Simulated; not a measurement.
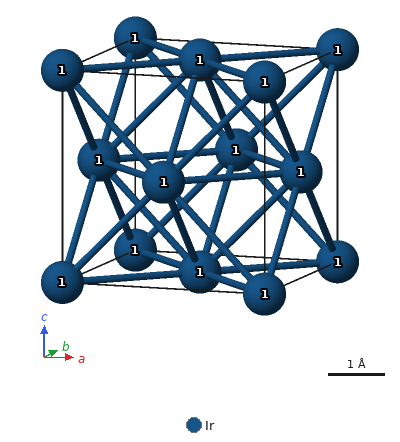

*The input geometry (ball-and-stick view of the cell 4 times as large as that of the calculation, set on its symmetry axes, seen slightly off an axis; atoms are numbered from 1 in the order of the input). An atom can appear more than once, as a periodic image.*

Near neighbours in the periodic cell (some may lie outside the picture): Ir has 12 Ir at 2.73 Å.

# Ir: geometry relaxation

System: Ir (1 atom in the cell).
Method: DFT r2SCAN, scalar-relativistic, plane waves, PAW, no spin polarisation.

The structure derives from a Materials Project entry. Figures and captions count atoms from 1; the log counts them from 0 in places.

The input
```yaml
crystal:
  lattice:
    - [0.0, 1.9269646676, 1.9269646676]
    - [1.9269646676, 0.0, 1.9269646676]
    - [1.9269646676, 1.9269646676, 0.0]
  atoms:
    - { symbol: Ir, position: [0.0, 0.0, 0.0] }
basis:
  ecutwfc: 500
kpoints:
  mp_grid: { grid: [18, 18, 18] }
hamiltonian:
  xc: r2scan
scf:
  occupations: { method: gaussian, width: 0.1 }
output:
  forces: true
  stress: true
  eigenvalues: true
  write_density: true
  write_potential: true
  elf: true
  volumetric_format: npy
relax:
  adjacent_minimum: "off"
  f_tol: 0.005
  max_steps: 80
  cell: { stress_tol: 0.05 }
```

Run on 1 thread of Intel Xeon (Sapphire Rapids), 32 GiB of memory available, shared host.

Launched with:
```bash
dft run input.yaml --threads 1 --pin off --max-ram 2560MiB --backend cpu --events-out ev --progress --plain --runs-dir out
```

The program's output
```
Engine: dft, x86_64-unknown-linux-gnu
Pseudopotentials: kind: paw
Pseudopotential: Ir, paw, valence charge 17, recommended cutoff 500 eV (meta_gga), Ir.paw
Functional definition: r2SCAN
  parameter k0 = 0.174
  parameter k1 = 0.065
  parameter a1 = 4.9479
  exchange = r2scan_x(k0 = k0, k1 = k1, a1 = a1)
  correlation = r2scan_c
Crystal: 1 atoms, lattice volume = 14.310 Å³
Basis set: ecut = 500 eV, 339 PW (Γ), exchange–correlation on 80×80×80 points (64 copies of the dense FFT grid, shifted against one another)
Bands: 13, of which v1, the nominal top of the filled ones, is band 9 counted from 1 (8 counted from 0)
Symmetry: 48 space group operations
Space group: Fm-3m (ITA 225), of the structure as read, at distance tolerance 2.4e-5 Å
k-points: 195 of 5832
Non-local potential: Ir, projectors of the file, l = 0: 3, l = 1: 2, l = 2: 2, l = 3: 1
PAW form: soft (Blöchl's): semilocal exchange-correlation on the pseudo side does not see the compensation charge
PAW frozen core: Ir, regenerated for the run's functional (the file was generated under x = pbe(κ = 0.804, μ = 0.2195149727645171), c = pbe(β = 0.06672455060314922))
PAW one-centre angular grid: Ir, 590 points (default); XC on 160 Gauss nodes
Initial density: superposition of atomic densities (neutral atoms: chi_scale 0, normalization atom), corrected by the library's trained network
Initial wavefunctions: pseudopotential atomic-orbital guess
Functional: x = r2scan, c = r2scan; τ floored in thin density (d = 2e-4 eV/Å³)
SCF iter   1: F=—  HF=-11948.699816 eV  |F-HF|=—  |Δ(HF+E_count)|=         —  Δρ=1.10e-2  dr2=7.57e-3  dr2_τ=3.60e-2  ethr=1.77e-3  ⟨swp⟩=5.1  Hψ=14637  notcnv=0
preconditioner: auto → none  [metal: Δε(μ)=0.005 eV  Ē_g=14.783 eV  σ=0.100 eV  W_gap=0.03  n_scr=0 (ndim 8)  ℏωp=29.4 eV  f_vac=0.000  D(μ)=1.00/eV (n_scr^D=14)]
SCF iter   2: F=—  HF=-11948.725596 eV  |F-HF|=—  |Δ(HF+E_count)|=   2.58e-2  Δρ=5.17e-3  dr2=8.49e-4  dr2_τ=4.39e-4  ethr=4.45e-5  ⟨swp⟩=2.0  Hψ=5762  notcnv=0  defer=81
SCF iter   3: F=—  HF=-11948.726291 eV  |F-HF|=—  |Δ(HF+E_count)|=   6.95e-4  Δρ=1.64e-3  dr2=8.10e-5  dr2_τ=2.71e-5  ethr=4.99e-6  ⟨swp⟩=2.1  Hψ=2906  notcnv=0  defer=81
SCF iter   4: F=—  HF=-11948.726376 eV  |F-HF|=—  |Δ(HF+E_count)|=   8.42e-5  Δρ=1.35e-4  dr2=9.70e-7  dr2_τ=1.03e-7  ethr=4.77e-7  ⟨swp⟩=2.2  Hψ=3547  notcnv=0  defer=81
SCF iter   5: F=—  HF=-11948.726376 eV  |F-HF|=—  |Δ(HF+E_count)|=   8.00e-7  Δρ=3.52e-5  dr2=1.06e-7  dr2_τ=1.50e-8  ethr=5.70e-9  ⟨swp⟩=2.0  Hψ=3711  notcnv=0  defer=81
SCF iter   6: F=-11948.726376 eV  HF=-11948.726376 eV  |F-HF|=8.59e-10  |Δ(HF+E_count)|=   3.48e-8  Δρ=1.10e-5  dr2=1.16e-8  dr2_τ=1.04e-9  ethr=5.88e-10  ⟨swp⟩=8.6  Hψ=14098  notcnv=0
SCF 1 converged in 6 iterations: F = -11948.726376 eV  dr2 = 1.16e-8
  greatest PAW one-centre occupation: 1.000 electrons in one spin orbital (limit 2), on the Ir atom at site 0 (counted from 0), in its partial waves of l = 0
relax step   1: F+E_penalty+E_count = -11948.72637634 eV  Δ(F+E_penalty+E_count) = +0.000e0 eV  max|allowed force component| = 0.000e0 eV/Å  Δτ_max = 0.0000 Å  P = -2.817 GPa  Ω = 14.310 Å³  (6 SCF iters, dr2 threshold 1.00e-7 eV, accepted)
Crystal: 1 atoms, lattice volume = 13.998 Å³
Initial density: handed on by an earlier stage of this run
Initial wavefunctions: those handed on with the density
iter 1 solved again at ethr=1.42e-6 eV; its pass at ethr=3.10e-3 eV (dr2=2.41e-4 eV) is discarded
SCF iter   1: F=—  HF=-11948.709552 eV  |F-HF|=—  |Δ(HF+E_count)|=         —  Δρ=1.31e-3  dr2=2.03e-4  dr2_τ=1.78e-2  ethr=1.42e-6  ⟨swp⟩=1.4  Hψ=17011  notcnv=0
preconditioner: auto → none  [metal: Δε(μ)=0.008 eV  Ē_g=15.055 eV  σ=0.100 eV  W_gap=0.04  n_scr=0 (ndim 8)  ℏωp=29.8 eV  f_vac=0.000  D(μ)=0.95/eV (n_scr^D=14)]
SCF iter   2: F=—  HF=-11948.724007 eV  |F-HF|=—  |Δ(HF+E_count)|=   1.45e-2  Δρ=8.40e-4  dr2=7.81e-5  dr2_τ=3.55e-5  ethr=1.20e-6  ⟨swp⟩=2.0  Hψ=4213  notcnv=0
SCF iter   3: F=—  HF=-11948.723991 eV  |F-HF|=—  |Δ(HF+E_count)|=   1.61e-5  Δρ=3.95e-4  dr2=1.17e-5  dr2_τ=2.60e-6  ethr=4.59e-7  ⟨swp⟩=2.3  Hψ=3557  notcnv=0
SCF iter   4: F=—  HF=-11948.724004 eV  |F-HF|=—  |Δ(HF+E_count)|=   1.28e-5  Δρ=1.96e-4  dr2=5.09e-6  dr2_τ=5.84e-7  ethr=6.87e-8  ⟨swp⟩=2.0  Hψ=4017  notcnv=0
SCF iter   5: F=—  HF=-11948.724003 eV  |F-HF|=—  |Δ(HF+E_count)|=   1.33e-6  Δρ=7.85e-5  dr2=8.19e-7  dr2_τ=4.41e-8  ethr=3.00e-8  ⟨swp⟩=2.1  Hψ=3530  notcnv=0
SCF iter   6: F=-11948.724002 eV  HF=-11948.724002 eV  |F-HF|=4.91e-8  |Δ(HF+E_count)|=   2.40e-7  Δρ=2.39e-5  dr2=7.43e-8  dr2_τ=5.15e-9  ethr=5.88e-10  ⟨swp⟩=5.7  Hψ=14258  notcnv=0
SCF 2 converged in 6 iterations: F = -11948.724002 eV  dr2 = 7.43e-8
relax step   2: F+E_penalty+E_count = -11948.72400236 eV  Δ(F+E_penalty+E_count) = +2.374e-3 eV  max|allowed force component| = 0.000e0 eV/Å  Δτ_max = 0.0000 Å  P = +5.676 GPa  Ω = 13.998 Å³  energy of the carried Pulay correction = +2.301e-4 eV  (6 SCF iters, dr2 threshold 1.00e-7 eV, rejected (line search))
Crystal: 1 atoms, lattice volume = 14.205 Å³
iter 1 solved again at ethr=6.50e-7 eV; its pass at ethr=3.10e-3 eV (dr2=1.11e-4 eV) is discarded
SCF iter   1: F=—  HF=-11948.720445 eV  |F-HF|=—  |Δ(HF+E_count)|=         —  Δρ=1.01e-3  dr2=1.29e-4  dr2_τ=7.99e-3  ethr=6.50e-7  ⟨swp⟩=2.0  Hψ=16910  notcnv=0
preconditioner: auto → none  [metal: Δε(μ)=0.014 eV  Ē_g=14.814 eV  σ=0.100 eV  W_gap=0.08  n_scr=0 (ndim 8)  ℏωp=29.6 eV  f_vac=0.000  D(μ)=0.99/eV (n_scr^D=14)]
SCF iter   2: F=—  HF=-11948.727428 eV  |F-HF|=—  |Δ(HF+E_count)|=   6.98e-3  Δρ=7.32e-4  dr2=6.55e-5  dr2_τ=2.73e-5  ethr=6.50e-7  ⟨swp⟩=2.0  Hψ=4214  notcnv=0
SCF iter   3: F=—  HF=-11948.727409 eV  |F-HF|=—  |Δ(HF+E_count)|=   1.92e-5  Δρ=3.33e-4  dr2=1.07e-5  dr2_τ=2.08e-6  ethr=3.85e-7  ⟨swp⟩=2.1  Hψ=3486  notcnv=0
SCF iter   4: F=—  HF=-11948.727415 eV  |F-HF|=—  |Δ(HF+E_count)|=   5.68e-6  Δρ=1.93e-4  dr2=5.10e-6  dr2_τ=6.11e-7  ethr=6.27e-8  ⟨swp⟩=2.0  Hψ=4019  notcnv=0
SCF iter   5: F=—  HF=-11948.727415 eV  |F-HF|=—  |Δ(HF+E_count)|=   2.88e-7  Δρ=8.84e-5  dr2=1.07e-6  dr2_τ=5.09e-8  ethr=3.00e-8  ⟨swp⟩=2.0  Hψ=3414  notcnv=0
SCF iter   6: F=—  HF=-11948.727412 eV  |F-HF|=—  |Δ(HF+E_count)|=   3.05e-6  Δρ=3.09e-5  dr2=1.30e-7  dr2_τ=8.32e-9  ethr=6.32e-9  ⟨swp⟩=2.5  Hψ=3748  notcnv=0
SCF iter   7: F=—  HF=-11948.727412 eV  |F-HF|=—  |Δ(HF+E_count)|=   3.34e-8  Δρ=1.36e-5  dr2=2.49e-8  dr2_τ=2.42e-9  ethr=7.66e-10  ⟨swp⟩=2.0  Hψ=3343  notcnv=0
SCF iter   8: F=—  HF=-11948.727412 eV  |F-HF|=—  |Δ(HF+E_count)|=   7.12e-9  Δρ=3.79e-6  dr2=1.91e-9  dr2_τ=1.95e-10  ethr=1.46e-10  ⟨swp⟩=2.6  Hψ=3670  notcnv=0
SCF iter   9: F=—  HF=-11948.727412 eV  |F-HF|=—  |Δ(HF+E_count)|=  5.66e-10  Δρ=5.80e-7  dr2=4.42e-11  dr2_τ=4.82e-12  ethr=1.13e-11  ⟨swp⟩=2.2  Hψ=3526  notcnv=0
SCF iter  10: F=-11948.727412 eV  HF=-11948.727412 eV  |F-HF|=1.82e-12  |Δ(HF+E_count)|=  3.64e-12  Δρ=2.26e-8  dr2=1.85e-14  dr2_τ=5.36e-14  ethr=1.00e-12  ⟨swp⟩=5.0  Hψ=9300  notcnv=0
SCF 3 converged in 10 iterations: F = -11948.727412 eV  dr2 = 1.85e-14
relax step   3: F+E_penalty+E_count = -11948.72741214 eV  Δ(F+E_penalty+E_count) = -1.036e-3 eV  max|allowed force component| = 0.000e0 eV/Å  Δτ_max = 0.0000 Å  P = -0.084 GPa  Ω = 14.205 Å³  energy of the carried Pulay correction = +7.689e-5 eV  (10 SCF iters, accepted)
Crystal: 1 atoms, lattice volume = 14.202 Å³
iter 1 solved again at ethr=1.57e-10 eV; its pass at ethr=3.10e-3 eV (dr2=2.67e-8 eV) is discarded
SCF iter   1: F=—  HF=-11948.727414 eV  |F-HF|=—  |Δ(HF+E_count)|=         —  Δρ=1.51e-5  dr2=2.84e-8  dr2_τ=1.85e-6  ethr=1.57e-10  ⟨swp⟩=2.0  Hψ=16300  notcnv=0
preconditioner: auto → none  [metal: Δε(μ)=0.012 eV  Ē_g=14.836 eV  σ=0.100 eV  W_gap=0.07  n_scr=0 (ndim 8)  ℏωp=29.6 eV  f_vac=0.000  D(μ)=0.98/eV (n_scr^D=14)]
SCF iter   2: F=-11948.727415 eV  HF=-11948.727415 eV  |F-HF|=7.51e-9  |Δ(HF+E_count)|=   1.58e-6  Δρ=1.01e-5  dr2=1.23e-8  dr2_τ=5.45e-9  ethr=1.03e-10  ⟨swp⟩=5.1  Hψ=13463  notcnv=0
SCF 4 converged in 2 iterations: F = -11948.727415 eV  dr2 = 1.23e-8
relax step   4: F+E_penalty+E_count = -11948.72741529 eV  Δ(F+E_penalty+E_count) = -3.158e-6 eV  max|allowed force component| = 0.000e0 eV/Å  Δτ_max = 0.0000 Å  P = +0.002 GPa  Ω = 14.202 Å³  energy of the carried Pulay correction = +7.923e-5 eV  (2 SCF iters, dr2 threshold 1.75e-8 eV, accepted)
Initial wavefunctions: pseudopotential atomic-orbital guess (no wavefunctions were taken with the density)
iter 1 solved again at ethr=6.66e-9 eV; its pass at ethr=3.10e-3 eV (dr2=1.13e-6 eV) is discarded
SCF iter   1: F=—  HF=-11948.727339 eV  |F-HF|=—  |Δ(HF+E_count)|=         —  Δρ=2.70e-5  dr2=2.59e-8  dr2_τ=1.72e-7  ethr=6.66e-9  ⟨swp⟩=3.0  Hψ=20956  notcnv=0
preconditioner: auto → none  [metal: Δε(μ)=0.012 eV  Ē_g=14.835 eV  σ=0.100 eV  W_gap=0.07  n_scr=0 (ndim 8)  ℏωp=29.6 eV  f_vac=0.000  D(μ)=0.98/eV (n_scr^D=14)]
SCF iter   2: F=—  HF=-11948.727339 eV  |F-HF|=—  |Δ(HF+E_count)|=   6.03e-9  Δρ=1.21e-5  dr2=2.64e-9  dr2_τ=3.99e-9  ethr=1.53e-10  ⟨swp⟩=2.3  Hψ=4169  notcnv=0
SCF iter   3: F=—  HF=-11948.727339 eV  |F-HF|=—  |Δ(HF+E_count)|=   2.24e-9  Δρ=5.13e-6  dr2=4.54e-10  dr2_τ=5.07e-10  ethr=1.55e-11  ⟨swp⟩=2.0  Hψ=3348  notcnv=0
SCF iter   4: F=-11948.727339 eV  HF=-11948.727339 eV  |F-HF|=1.27e-11  |Δ(HF+E_count)|=  6.09e-10  Δρ=3.27e-7  dr2=3.34e-12  dr2_τ=1.94e-12  ethr=1.00e-12  ⟨swp⟩=4.0  Hψ=11786  notcnv=0
SCF 5 converged in 4 iterations: F = -11948.727339 eV  dr2 = 3.34e-12
relax step   5: F+E_penalty+E_count = -11948.72733868 eV  Δ(F+E_penalty+E_count) = +7.661e-5 eV  max|allowed force component| = 0.000e0 eV/Å  Δτ_max = 0.0000 Å  P = -0.003 GPa  Ω = 14.202 Å³  stress off target by 2.73e-3 GPa  SCF on the basis re-selected at this cell (its energy is not comparable with the rows above)  (4 SCF iters)
```

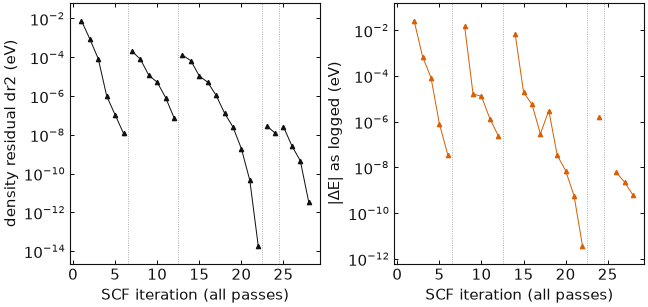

*Convergence of the self-consistent field: density residual dr2 and size of the energy change against the SCF iteration. The dotted lines part the SCF passes of the relaxation: geometry steps, rejected trials and re-solves on a re-selected basis.*

The 5 passes take 2 to 10 iterations each, 28 in all.

```
basis re-selected at this cell: Δ(F+E_penalty+E_count) = +7.661e-5 eV, ΔP = -0.004 GPa vs the last step (what re-selecting the basis moved, of the pressure what is left beyond the Pulay correction that the steps carried, after the strain that the cell walked since its last selection, with what the two solves' SCF thresholds leave and, on support functions, any second-order correction that the steps lacked; it is no measure of the basis error at this ecutwfc). This SCF's stress stands 2.73e-3 GPa from its target on what of the cell is left free (relax.cell.stress_tol is 5.00e-2 GPa) and its largest allowed force component is 0.00e0 eV/Å (relax.f_tol is 5.00e-3 eV/Å): within both
SCF converged after 4 iterations
Free energy (F): -11948.727339 eV
Harris-Foulkes:  -11948.727339 eV  (|F-HF|=1.27e-11)
Internal energy: -11948.722422 eV  (E = F + TS)
E sigma→0 (E₀):  -11948.724880 eV
Entropy (-TS):   -0.004916 eV (-4.916 meV/atom)
Fermi energy:    25.497785 eV
--- Per-component energies (eV) ---
  E_band       = -102.492499
  E_kinetic    = 623.506986
  E_local      = -1070.625766  (includes V_loc(G=0)·N_el)
  E_nonlocal   = 73.924183
  E_hartree    = 411.638308
  E_xc         = -255.489377
  E_vxc        = -333.601454  (∫ρ·V_xc dr)
  E_paw        = -9249.698688  (= ΣΔE_a)
  E_vpaw       = -239.681306  (= ΣTr[D̂ρ^β])
  E_aug_tail   = -0.000017  (compensation charges beyond the density's cutoff)
  E_vtau       = 20.708261  (kinetic-family band-sum trace: ∫τ·v_τ [+ j·A + Jᵃ·Aᵃ] dr)
  E_ewald      = -2481.661158
  E_core_change = -0.316894  (= ΣΔE_core)
  E_smearing   = -0.004916  (= −TS)
  E_closure    = 0.000000  (closes the sum)
  Σ components = -11948.727339   (vs F -11948.727339, Δ=0.00e0)
--- Forces (eV/Å), atoms counted from 1 ---
  atom   1  Ir    -0.00000000     0.00000000     0.00000000
  max |Σ_I F_I| component: 2.05e-32 eV/Å
--- Stress (GPa, compression-positive) ---
       -0.002727      -0.000000      -0.000000
       -0.000000      -0.002727      -0.000000
       -0.000000      -0.000000      -0.002727
  P = ⅓ Tr σ = -0.0027 GPa (-0.027 kbar)
--- Band table (eV; the first three rows and the last of 195) ---
  k-point 0: bands = ["-69.4749", "-25.3084", "-25.3084", "-25.3084", "13.9871", "21.4746", "21.4746", "21.4746", "24.1722", "24.1722", "39.7223", "45.4947", "45.4947"]
  k-point 1: bands = ["-69.4727", "-25.3347", "-25.3120", "-25.3120", "14.1313", "21.3966", "21.5366", "21.5366", "24.1317", "24.1317", "39.9703", "44.8517", "45.7317"]
  k-point 2: bands = ["-69.4663", "-25.4102", "-25.3223", "-25.3223", "14.5486", "21.1967", "21.6981", "21.6981", "24.0442", "24.0442", "40.6526", "43.5043", "46.4234"]
  k-point 194: bands = ["-69.3766", "-25.9035", "-25.8200", "-25.6265", "18.9256", "19.9081", "21.0035", "23.6706", "27.0337", "34.0930", "34.1632", "35.5184", "39.3380"]
--- Relaxed structure (4 steps of the walk, 3 accepted, 1 SCFs on fresh bases) ---
  F+E_penalty+E_count = -11948.72733868 eV   max|allowed force component| = 0.000e0 eV/Å   (the final SCF, on the basis selected at the relaxed cell)
  cell:  # Å, volume = 14.2020 Å³
    - [1.0190744065791177e-34, 1.9220887788343088, 1.9220887788343088]
    - [1.9220887788343088, -5.47752493536276e-34, 1.9220887788343088]
    - [1.9220887788343088, 1.9220887788343088, -8.534748155100114e-34]
  atoms:
    - { symbol: Ir, position: [0.0, 0.0, 0.0] }
```

Trajectory as extended XYZ (Å, eV, eV/Å), 5 frames, from step=1 to step=5
```
1
Lattice="0.0000 1.9270 1.9270 1.9270 0.0000 1.9270 1.9270 1.9270 0.0000" Properties=species:S:1:pos:R:3:forces:R:3 step=1 energy=-11948.72638 pressure_GPa=-2.82
Ir    0.0000    0.0000    0.0000    0.0000   0.0000   0.0000
1
Lattice="0.0000 1.9128 1.9128 1.9128 0.0000 1.9128 1.9128 1.9128 0.0000" Properties=species:S:1:pos:R:3:forces:R:3 step=2 energy=-11948.72400 pressure_GPa=5.68 accepted=F
Ir    0.0000    0.0000    0.0000    0.0000   0.0000   0.0000
1
Lattice="0.0000 1.9222 1.9222 1.9222 0.0000 1.9222 1.9222 1.9222 0.0000" Properties=species:S:1:pos:R:3:forces:R:3 step=3 energy=-11948.72741 pressure_GPa=-0.08
Ir    0.0000    0.0000    0.0000    0.0000   0.0000   0.0000
1
Lattice="0.0000 1.9221 1.9221 1.9221 0.0000 1.9221 1.9221 1.9221 0.0000" Properties=species:S:1:pos:R:3:forces:R:3 step=4 energy=-11948.72741 pressure_GPa=0.00
Ir    0.0000    0.0000    0.0000    0.0000   0.0000   0.0000
1
Lattice="0.0000 1.9221 1.9221 1.9221 0.0000 1.9221 1.9221 1.9221 0.0000" Properties=species:S:1:pos:R:3:forces:R:3 step=5 energy=-11948.72734 pressure_GPa=-0.00
Ir    0.0000    0.0000    0.0000    0.0000   0.0000   0.0000
```

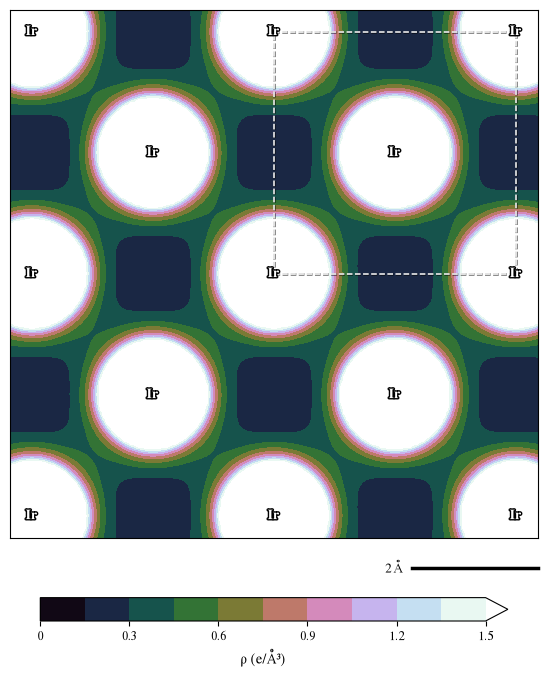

*Valence electron density on the (010) plane of the conventional cell.*

The section cuts through Ir sites. Ir–Ir (2.72 Å): ρ at the midpoint is about 0.44 e/Å³. Away from the nuclei the density in this plane falls to 0.17 e/Å³ at its lowest. The plotted fields are those of the smooth pseudo-waves, so they aren't physical inside the PAW spheres.

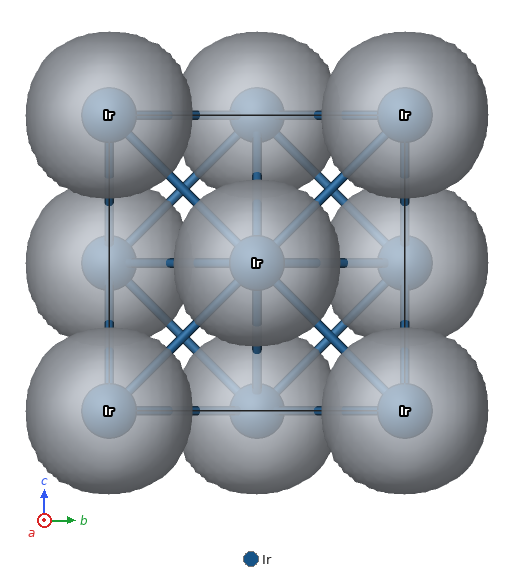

*Isosurface of the valence pseudo-density at 0.6 e/Å³ (grey), seen along the a axis. Sticks mark near contacts. The outline is the cell set on symmetry axes.*

At this value the density breaks into separate islands; it holds about 80 % of the electrons treated as valence (semicore included). It is pinched off along the Ir–Ir (2.72 Å) contacts. On the grid the lowest density along these lines, outside the cores, is 0.44 e/Å³ (Ir–Ir, 2.72 Å).

Summary

```json
{"quantity": "outcome", "value": "converged"}
{"quantity": "space group (tolerance 0.01 Å)", "value": "Fm-3m (225)"}
{"quantity": "electrons treated", "value": "17"}
{"quantity": "free energy", "value": "−11948.7273 eV"}
{"quantity": "Fermi energy", "value": "25.498 eV"}
{"quantity": "gap on the k-point mesh", "value": "none (metallic)"}
{"quantity": "pressure", "value": "0.00 GPa"}
{"quantity": "final volume", "value": "14.20 Å³"}
{"quantity": "largest force (length of the vector) at the end", "value": "under 0.001 eV/Å"}
{"quantity": "final cell", "value": "a = 2.718 Å, b = 2.718 Å, c = 2.718 Å, α = 60.00°, β = 60.00°, γ = 60.00°"}
{"quantity": "wall time", "value": "18 s"}
{"quantity": "peak memory", "value": "0.44 GiB"}
```

Notes

Spin–orbit coupling is left out, which matters for Ir.
